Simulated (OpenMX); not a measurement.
**Energy of CS$_{2}$ along an even scaling of the cell**

System: CS$_{2}$ (6 atoms in the cell).
Method: Kohn-Sham DFT of a periodic cell, PBE, OpenMX 2013 PBE set, no spin polarisation (OpenMX 3.8.5).

The 7 runs differ only in the geometry, by an even scaling of the cell at fixed fractional positions. The structure derives from a Materials Project entry.

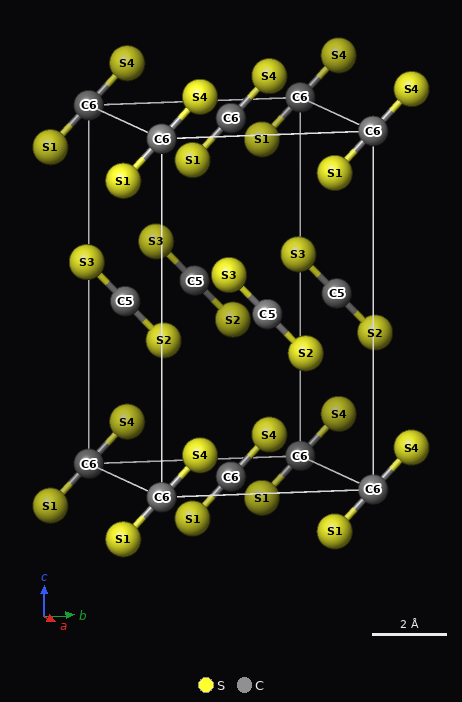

Figure 1. The structure of run 4 (ball-and-stick view of the cell 2 times as large as that of the calculation, set on its symmetry axes, seen slightly off an axis; atoms are numbered from 1 in the order of the input).

### Input of run 4
```
System.CurrrentDirectory             ./
System.Name                          CS2
DATA.PATH                            ./DFT_DATA13
level.of.stdout                      1
level.of.fileout                     1
Species.Number                       2
<Definition.of.Atomic.Species
  S   S7.0-s2p2d1            S_PBE13
  C   C6.0-s2p2              C_PBE13
Definition.of.Atomic.Species>

Atoms.Number                         6
Atoms.SpeciesAndCoordinates.Unit     FRAC
<Atoms.SpeciesAndCoordinates
    1  S     0.1815210000    0.8184790000    0.8868670000   3.000  3.000
    2  S     0.3184790000    0.6815210000    0.3868670000   3.000  3.000
    3  S     0.6815210000    0.3184790000    0.6131330000   3.000  3.000
    4  S     0.8184790000    0.1815210000    0.1131330000   3.000  3.000
    5  C     0.5000000000    0.5000000000    0.5000000000   2.000  2.000
    6  C     0.0000000000    0.0000000000    0.0000000000   2.000  2.000
Atoms.SpeciesAndCoordinates>

Atoms.UnitVectors.Unit               Ang
<Atoms.UnitVectors
     3.6457880000   -2.9943140000    0.0000000000
     3.6457880000    2.9943140000    0.0000000000
     0.0000000000    0.0000000000    9.8512570000
Atoms.UnitVectors>

scf.XcType                           GGA-PBE
scf.SpinPolarization                 off
scf.ElectronicTemperature            580.226
scf.energycutoff                     300.0
scf.maxIter                          100
scf.EigenvalueSolver                 band
scf.Kgrid                            7 7 3
scf.Mixing.Type                      rmm-diisk
scf.Init.Mixing.Weight               0.05
scf.Min.Mixing.Weight                0.001
scf.Max.Mixing.Weight                0.3
scf.Mixing.History                   25
scf.Mixing.StartPulay                8
scf.criterion                        1.0e-8
scf.stress.tensor                    on
MD.Type                              nomd
Band.dispersion                      on
Band.Nkpath                          12
<Band.kpath
   17   0.000000  0.000000  0.000000    0.418637 -0.418637  0.000000  G X
   11   0.418637 -0.418637  0.000000    0.000000 -0.500000  0.000000  X S
    6   0.000000 -0.500000  0.000000    0.000000 -0.500000 -0.500000  S R
   11   0.000000 -0.500000 -0.500000    0.418637 -0.418637 -0.500000  R A
   17   0.418637 -0.418637 -0.500000    0.000000  0.000000 -0.500000  A Z
    6   0.000000  0.000000 -0.500000    0.000000  0.000000  0.000000  Z G
   17   0.000000  0.000000  0.000000   -0.500000 -0.500000  0.000000  G Y
    4  -0.500000 -0.500000  0.000000   -0.418637 -0.581363  0.000000  Y X1
    6  -0.418637 -0.581363  0.000000   -0.418637 -0.581363 -0.500000  X1 A1
    4  -0.418637 -0.581363 -0.500000   -0.500000 -0.500000 -0.500000  A1 T
    6  -0.500000 -0.500000 -0.500000   -0.500000 -0.500000  0.000000  T Y
   17   0.000000  0.000000 -0.500000   -0.500000 -0.500000 -0.500000  Z T
Band.kpath>
```

Command:
```bash
openmx CS2.dat -nt 1 > CS2.std
```

Run 3 has the same physical settings and fractional positions; its lattice vectors (Å) are:
```
   3.621319   -2.974217    0.000000
   3.621319    2.974217    0.000000
   0.000000    0.000000    9.785139
```

### Results, with one run withheld

| run | volume per atom (Å³) | free energy per atom, from the lowest run given (meV) | gap on the mesh (eV) |
| --- | --- | --- | --- |
| 1 | 33.697 | 51.50 | 3.48 |
| 2 | 34.414 | 32.01 | 3.47 |
| 3 | 35.131 | ? | ? |
| 4 | 35.848 | 7.66 | 3.44 |
| 5 | 36.564 | 1.93 | 3.43 |
| 6 | 37.281 | 0.00 | 3.41 |
| 7 | 37.998 | 1.50 | 3.39 |

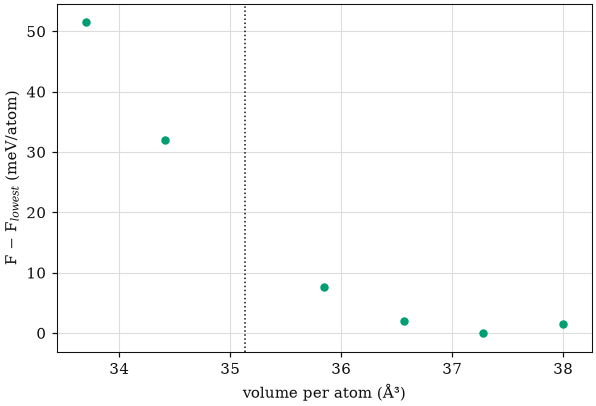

Figure 2. Free energy per atom of the runs given; the dotted line marks run 3.

Fit the runs given and predict run 3.

A cubic polynomial in V^(−2/3) (the Birch–Murnaghan form), fitted to the 6 runs given, misses them by at most 0.01 meV per atom. With x = V^(−2/3) − 0.09187 Å⁻², it reads F = 6.9839 + 6029.6 x + 1.2968e+06 x² − 1.1495e+06 x³ (meV per atom). At run 3 it gives 17.55 meV per atom, and the run itself gives 17.55. The fit has its minimum at 37.315 Å³ per atom, where V d²F/dV² gives 39.9 GPa. Cell shape and fractional positions are held, so this is the stiffness under even scaling; the relaxed bulk modulus wasn't computed and can be far lower in a crystal of layers, chains or molecules like this one. The gap on the mesh goes, without turning, from 3.48 eV in run 1 to 3.39 eV in run 7; run 3 has 3.46 eV. These are gaps of this functional on this mesh, which can miss the band edges; they aren't the measured gap.

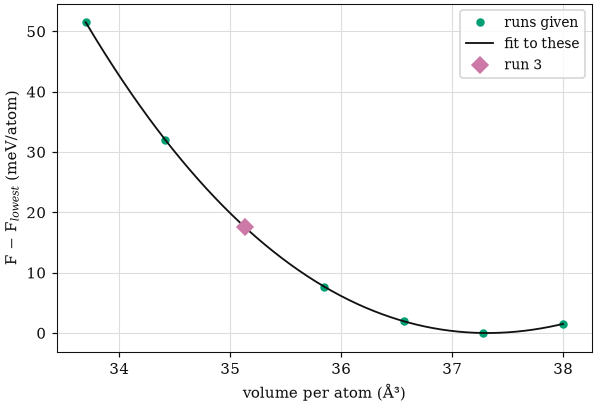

Figure 3. The fit and the withheld run.

### Some lines of the output (run 3)
```
[...]
  Cell_Volume =   1422.436801148374 (Bohr^3)
        Total energy (Hartree) at MD = 1
   kloop=0
   kloop=1
   kloop=73
```

Notes: With a small basis of atomic orbitals these values can differ much from converged plane-wave results.

Wall-clock times with 6 atoms in the input: PBE single point (6 runs), 46 to 52 s each; PBE band structure, 58 s. They ran on one thread of Intel Xeon 6975P-C (Granite Rapids). This isn't a like-for-like benchmark. The hosts were shared, so the times are rough.
